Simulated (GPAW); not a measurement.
# AlCo (Pm-3m) in GPAW: equation of state

Aim: energy against volume of AlCo in PBE, for its equilibrium volume and stiffness.

All numbers are computed with GPAW 26.7.0; they aren't measurements. Logs are shortened: lines on timing, memory, paths and dates and some standing lists are left out, and cuts for length are marked. The log counts tension as positive stress, the text compression.

### 1 The crystal as given

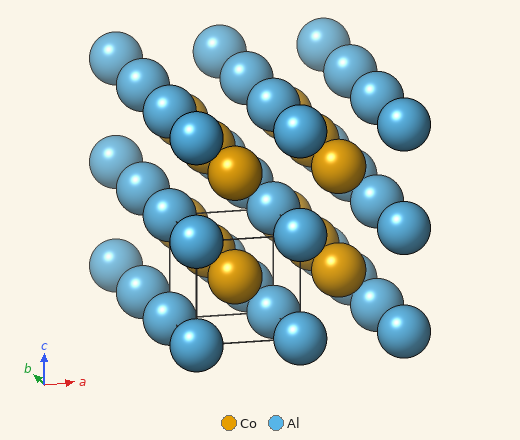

The structure, seen slightly off an axis (cobalt amber, aluminium blue).

The cell is a database's computed one.

### 2 Equation of state, PBE, collinear spin, ferromagnetic start

File run.py:

```python
from ase import Atoms
from ase.eos import EquationOfState
from ase.io import Trajectory
from ase.units import GPa
from gpaw import GPAW, PW

atoms = Atoms(['Co', 'Al'],
              cell=[[2.81940321, 0.0, 0.0],
                    [0.0, 2.81940321, 0.0],
                    [0.0, 0.0, 2.81940321]],
              scaled_positions=[[0.5, 0.5, 0.5],
                                [0.0, 0.0, 0.0]],
              pbc=True)
atoms.set_initial_magnetic_moments([2.0, 0.0])

traj = Trajectory('eos.traj', 'w')
volumes, energies = [], []
for x in [0.94, 0.96, 0.98, 1.0, 1.02, 1.04, 1.06]:
    a = atoms.copy()
    a.set_cell(atoms.cell * x**(1 / 3), scale_atoms=True)
    calc = GPAW(mode=PW(600),
                xc='PBE',
                kpts={'size': (9, 9, 9), 'gamma': True},
                occupations={'name': 'fermi-dirac', 'width': 0.05},
                nbands=15,
                convergence={'density': 1e-05, 'energy': 1e-05},
                maxiter=150,
                txt=f'eos-{x:.2f}.txt')
    a.calc = calc
    energies.append(a.get_potential_energy(force_consistent=True))
    volumes.append(a.get_volume())
    p = -a.get_stress()[:3].mean() / GPa
    calc.write(f'eos-{x:.2f}.gpw')
    traj.write(a)
    print(f'{x:.2f} {volumes[-1]:10.4f} A^3 {energies[-1]:14.6f} eV {p:9.3f} GPa', flush=True)

v0, e0, B = EquationOfState(volumes, energies, eos='birchmurnaghan').fit()
print(f'V0 = {v0:.4f} A^3, E0 = {e0:.6f} eV, B0 = {B / GPa:.2f} GPa')
```

Potentials or basis: GPAW PAW data sets (gpaw-data 1.2.1), pw.

Launch:

```sh
> OMP_NUM_THREADS=1 python run.py
```

Log:

```text
__  _  _
 | _ |_)|_||  |
 |__||  | ||/\| - 26.7.0

Input parameters:
  mode=PW(ecut=600.0),
  convergence={'density': 1e-05, 'energy': 1e-05},
  kpts=MonkhorstPack(size=(9, 9, 9), gamma=True),
  maxiter=150,
  nbands=15,
  occupations=Occupations(name='fermi-dirac', width=0.05),
  xc=XC(name='PBE')

Diagonalizing LCAO Hamiltonian
Converting LCAO to pw mode
   .------.
  /|      |
 * |      |
 | .-Co---.
 |/      /
 Al-----*

Atoms  # Å, Bohr magnetons
|   | symbol |        x |        y |        z |    initial magnetic moments |
|---|--------|----------|----------|----------|-----------------------------|
| 0 |     Co | 1.380924 | 1.380924 | 1.380924 | ( 0.0000,  0.0000,  2.0000) |
| 1 |     Al | 0.000000 | 0.000000 | 0.000000 | ( 0.0000,  0.0000,  0.0000) |

Unit cell  # Å
| periodic |        x |        y |        z |  lengths |    angles |
|----------|----------|----------|----------|----------|-----------|
|      yes | 2.761848 | 0.000000 | 0.000000 | 2.761848 | 90.000000 |
|      yes | 0.000000 | 2.761848 | 0.000000 | 2.761848 | 90.000000 |
|      yes | 0.000000 | 0.000000 | 2.761848 | 2.761848 | 90.000000 |

Number of symmetries: 48
Symmetry operations  # r_c * U_cc + t_c -> r_c
|    | kind |            matrix            |
|----|------|------------------------------|
|  0 |  E   |  1, 0, 0,  0, 1, 0,  0, 0, 1 |
|  1 |  σ   |  1, 0, 0,  0, 1, 0,  0, 0,-1 |
|  2 |  σ   |  1, 0, 0,  0, 0, 1,  0, 1, 0 |
|  3 |  C4  |  1, 0, 0,  0, 0, 1,  0,-1, 0 |
|  4 |  C4  |  1, 0, 0,  0, 0,-1,  0, 1, 0 |
|  5 |  σ   |  1, 0, 0,  0, 0,-1,  0,-1, 0 |
|  6 |  σ   |  1, 0, 0,  0,-1, 0,  0, 0, 1 |
|  7 |  C2  |  1, 0, 0,  0,-1, 0,  0, 0,-1 |
|  8 |  σ   |  0, 1, 0,  1, 0, 0,  0, 0, 1 |
|  9 |  C2  |  0, 1, 0,  1, 0, 0,  0, 0,-1 |
| 10 |  C3  |  0, 1, 0,  0, 0, 1,  1, 0, 0 |
| 11 |  S6  |  0, 1, 0,  0, 0, 1, -1, 0, 0 |
| 12 |  S6  |  0, 1, 0,  0, 0,-1,  1, 0, 0 |
| 13 |  C3  |  0, 1, 0,  0, 0,-1, -1, 0, 0 |
| 14 |  C4  |  0, 1, 0, -1, 0, 0,  0, 0, 1 |
| 15 |  S4  |  0, 1, 0, -1, 0, 0,  0, 0,-1 |
| 16 |  C3  |  0, 0, 1,  1, 0, 0,  0, 1, 0 |
| 17 |  S6  |  0, 0, 1,  1, 0, 0,  0,-1, 0 |
| 18 |  σ   |  0, 0, 1,  0, 1, 0,  1, 0, 0 |
| 19 |  C4  |  0, 0, 1,  0, 1, 0, -1, 0, 0 |
| 20 |  C2  |  0, 0, 1,  0,-1, 0,  1, 0, 0 |
| 21 |  S4  |  0, 0, 1,  0,-1, 0, -1, 0, 0 |
| 22 |  S6  |  0, 0, 1, -1, 0, 0,  0, 1, 0 |
| 23 |  C3  |  0, 0, 1, -1, 0, 0,  0,-1, 0 |
| 24 |  S6  |  0, 0,-1,  1, 0, 0,  0, 1, 0 |
| 25 |  C3  |  0, 0,-1,  1, 0, 0,  0,-1, 0 |
| 26 |  C4  |  0, 0,-1,  0, 1, 0,  1, 0, 0 |
| 27 |  σ   |  0, 0,-1,  0, 1, 0, -1, 0, 0 |
| 28 |  S4  |  0, 0,-1,  0,-1, 0,  1, 0, 0 |
| 29 |  C2  |  0, 0,-1,  0,-1, 0, -1, 0, 0 |
| 30 |  C3  |  0, 0,-1, -1, 0, 0,  0, 1, 0 |
| 31 |  S6  |  0, 0,-1, -1, 0, 0,  0,-1, 0 |
| 32 |  C4  |  0,-1, 0,  1, 0, 0,  0, 0, 1 |
| 33 |  S4  |  0,-1, 0,  1, 0, 0,  0, 0,-1 |
| 34 |  S6  |  0,-1, 0,  0, 0, 1,  1, 0, 0 |
| 35 |  C3  |  0,-1, 0,  0, 0, 1, -1, 0, 0 |
| 36 |  C3  |  0,-1, 0,  0, 0,-1,  1, 0, 0 |
| 37 |  S6  |  0,-1, 0,  0, 0,-1, -1, 0, 0 |
| 38 |  σ   |  0,-1, 0, -1, 0, 0,  0, 0, 1 |
| 39 |  C2  |  0,-1, 0, -1, 0, 0,  0, 0,-1 |
| 40 |  σ   | -1, 0, 0,  0, 1, 0,  0, 0, 1 |
| 41 |  C2  | -1, 0, 0,  0, 1, 0,  0, 0,-1 |
| 42 |  C2  | -1, 0, 0,  0, 0, 1,  0, 1, 0 |
| 43 |  S4  | -1, 0, 0,  0, 0, 1,  0,-1, 0 |
| 44 |  S4  | -1, 0, 0,  0, 0,-1,  0, 1, 0 |
| 45 |  C2  | -1, 0, 0,  0, 0,-1,  0,-1, 0 |
| 46 |  C2  | -1, 0, 0,  0,-1, 0,  0, 0, 1 |
| 47 |  i   | -1, 0, 0,  0,-1, 0,  0, 0,-1 |

BZ-sampling:
  Number of BZ points: 729
  Number of IBZ points: 35

  Monkhorst-Pack size: [9, 9, 9]
  Monkhorst-Pack shift: [0, 0, 0]

K-points  # in reciprocal-cell coordinates
|     |                                coordinates |     weight |
|-----|--------------------------------------------|------------|
|   0 | (  0.00000000,   0.00000000,   0.00000000) | 0.00137174 |
|   1 | (  0.11111111,   0.00000000,   0.00000000) | 0.00823045 |
|   2 | (  0.11111111,   0.11111111,   0.00000000) | 0.01646091 |
|   3 | (  0.11111111,   0.11111111,   0.11111111) | 0.01097394 |
|   4 | (  0.22222222,   0.00000000,   0.00000000) | 0.00823045 |
|   5 | (  0.22222222,   0.11111111,   0.00000000) | 0.03292181 |
|   6 | (  0.22222222,   0.11111111,   0.11111111) | 0.03292181 |
|   7 | (  0.22222222,   0.22222222,   0.00000000) | 0.01646091 |
|   8 | (  0.22222222,   0.22222222,   0.11111111) | 0.03292181 |
|   9 | (  0.22222222,   0.22222222,   0.22222222) | 0.01097394 |
| ... |                                            |            |
|  34 | (  0.44444444,   0.44444444,   0.44444444) | 0.01097394 |

Plane wave coefficients: 739
Cutoff: 600.0 eV

Spin-components: 2 (collinear spins)
Bands:           15
Projectors:      11
Spin-degeneracy: 1
Datatype:        complex128

Density:
  Valence electrons: 12.0
  Components: 2
  Grid points: [16 16 16]
  Charge: 0.0  # |e|

Potential:
  Grid points: [16 16 16]

species:
  Co:
    name:    Cobalt
    Z:       27.0
    valence: 9
    core:    18
    charge:  0.0  # [|e|]
    compensation charges:
      type: gauss
      rc: 0.32  # [Å]
      lmax: 2
    cutoffs:
      filter: 1.87  # [Å]
      core: 2.55  # [Å]
    projectors
    | kind |    occ | energy [eV] | rcut [Å] |
    |------|--------|-------------|----------|
    |   4s |  2.000 |      -5.469 |    1.005 |
    |   4p |  0.000 |      -1.277 |    1.058 |
    |   3d |  7.000 |      -8.205 |    1.005 |
    |    s |        |      21.742 |    1.005 |
    |    p |        |      25.934 |    1.058 |
    |    d |        |      19.007 |    1.005 |

    Using partial waves for Co as LCAO basis

  Al:
    name:    Aluminium
    Z:       13.0
    valence: 3
    core:    10
    charge:  0.0  # [|e|]
    compensation charges:
      type: gauss
      rc: 0.34  # [Å]
      lmax: 2
    cutoffs:
      filter: 1.91  # [Å]
      core: 2.36  # [Å]
    projectors
    | kind |    occ | energy [eV] | rcut [Å] |
    |------|--------|-------------|----------|
    |   3s |  2.000 |      -7.753 |    1.085 |
    |   3p |  1.000 |      -2.712 |    1.085 |
    |    s |        |      19.459 |    1.085 |
    |    p |        |      24.499 |    1.085 |
    |    d |        |       0.000 |    1.085 |

    Using partial waves for Al as LCAO basis

Reference energy: -44506.133171  # eV

eigensolver:
  PPCG
  Converge bands: occupied
  niter=2

density mixing:
  MSR1-Mixer
  Pratt-step length: 0.05
  Maximum mixing coefficient: 0.75
  Old densities: 10
  SVD Regularization: 0.005
  Good broyden scale: 1.0
  Trust region scale: 1.0
  Backstep threshold: 4.0
  History deletion threshold: 6.0
  Fourier metric: weight=20.0, sigma=0.015

occupation numbers:
  Fermi-Dirac:
    width: 0.0500  # eV

poisson solver:
  ecut: 4800.0  # eV

xc functional:
  name: PBE with 2 nearest neighbor stencil

convergence criteria:
- Maximum integral of absolute [dens]ity change: 1e-05 electrons / valence electron
- Maximum [total energy] change in last 3 cyles: 1e-05 eV / valence electron
- Maximum integral of absolute [eigenst]ate change: 4e-08 eV^2 / valence electron
maximum number of iterations: 150

SCF iterations
|iter     | |      energy | eigst |  dens |  magmom |
|---------|-|-------------|-------|-------|---------|
|iter:   1| |  -12.565080 | +0.56 |       |  +2.0067|
|iter:   2| |  -12.572056 | -1.93 | -0.77 |  +1.9386|
|iter:   3| |  -13.027229 | -2.04 | -0.80 |  +1.1469|
|iter:   4| |  -12.986802 | -1.84 | -0.90 |  +0.3878|
|iter:   5| |  -13.014781 | -3.04 | -1.43 |  +0.0422|
|iter:   6| |  -13.029969 | -3.34 | -1.70 |  +0.0369|
|iter:   7| |  -13.035646 | -3.72 | -2.05 |  +0.0022|
|iter:   8| |  -13.036502 | -4.40 | -2.55 |  -0.0011|
|iter:   9| |  -13.036526 | -5.93 | -3.24 |  +0.0015|
|iter:  10| |  -13.036533c| -6.14 | -3.56 |  -0.0002|
|iter:  11| |  -13.036534c| -7.94c| -4.29 |  +0.0001|
|iter:  12| |  -13.036534c| -7.87c| -4.82 |  -0.0000|
|iter:  13| |  -13.036534c| -8.83c| -5.37c|  -0.0000|

Converged in 13 steps
Energy contributions relative to reference atoms: (reference = -44506.133171)

Energy contributions:
  Kinetic:          28.217275
  Coulomb:         -20.883595
  Zero:             -0.054178
  External:          0.000000
  Xc:              -20.314186
  Entropy:          -0.003700
  Spinorbit:         0.000000
  ----------------------------
  Free energy:     -13.038384
  Extrapolated:    -13.036534

dipole moment: (-4.709657, -4.709657, -4.709657)  # |e|*Ang

Total magnetic moment: (0.000000, 0.000000, -0.000002)

Local magnetic moments
|        x |        y |         z |
|----------|----------|-----------|
| 0.000000 | 0.000000 | -0.000008 |  # Co   0
| 0.000000 | 0.000000 |  0.000003 |  # Al   1

Fermi level: 11.448
Eigenvalues  # (at kpt = [0.000, 0.000, 0.000])
| band index |      eig [eV] | occ [0-1] |      eig [eV] | occ [0-1] |
|------------|---------------|-----------|---------------|-----------|
|          0 |        -0.361 |     1.000 |        -0.361 |     1.000 |
|          1 |         8.005 |     1.000 |         8.005 |     1.000 |
|          2 |         8.005 |     1.000 |         8.005 |     1.000 |
|          3 |        10.498 |     1.000 |        10.498 |     1.000 |
|          4 |        10.498 |     1.000 |        10.498 |     1.000 |
|          5 |        10.498 |     1.000 |        10.498 |     1.000 |
|          6 |        17.876 |     0.000 |        17.876 |     0.000 |
|          7 |        17.876 |     0.000 |        17.876 |     0.000 |
|          8 |        17.876 |     0.000 |        17.876 |     0.000 |
|          9 |        20.566 |     0.000 |        20.566 |     0.000 |
|         10 |        20.566 |     0.000 |        20.566 |     0.000 |
|         11 |        28.473 |     0.000 |        28.473 |     0.000 |
|         12 |        34.290 |     0.000 |        34.290 |     0.000 |
|         13 |        34.290 |     0.000 |        34.290 |     0.000 |
|         14 |        34.290 |     0.000 |        34.290 |     0.000 |

No gap
No difference between direct/indirect transitions

Stress tensor  # eV/Ang^3
|         x |         y |         z |
|-----------|-----------|-----------|
| -0.139078 | -0.000000 |  0.000000 |
| -0.000000 | -0.139078 |  0.000000 |
|  0.000000 |  0.000000 | -0.139078 |

# Writing to eos-0.94.gpw (mode='')
```

Run time: 2.3 min. Hardware: 1 thread of Arm Neoverse V1, shared host; peak memory 0.21 GiB.

What came out:

* Equilibrium volume: 11.67 Å³/atom
* Bulk modulus: 179 GPa
* Pressure derivative of the bulk modulus: 4.4

Energy against volume, from the lowest point:
| volume (Å³/atom) | energy (meV/atom) |
| --- | --- |
| 10.533 | 75.00 |
| 10.758 | 46.64 |
| 10.982 | 25.58 |
| 11.206 | 11.32 |
| 11.430 | 2.94 |
| 11.654 | 0.00 |
| 11.878 | 1.92 |

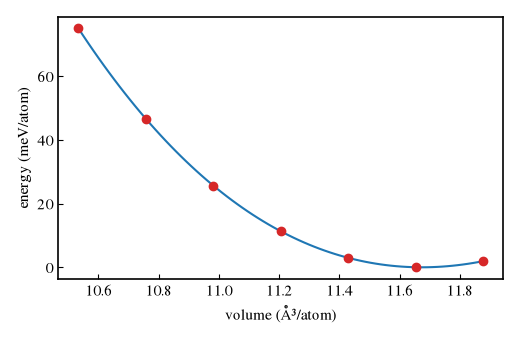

The points and the Birch-Murnaghan fit.

PBE usually gives volumes a little too large and moduli too small. Zero-point motion and thermal expansion aren't in these numbers.
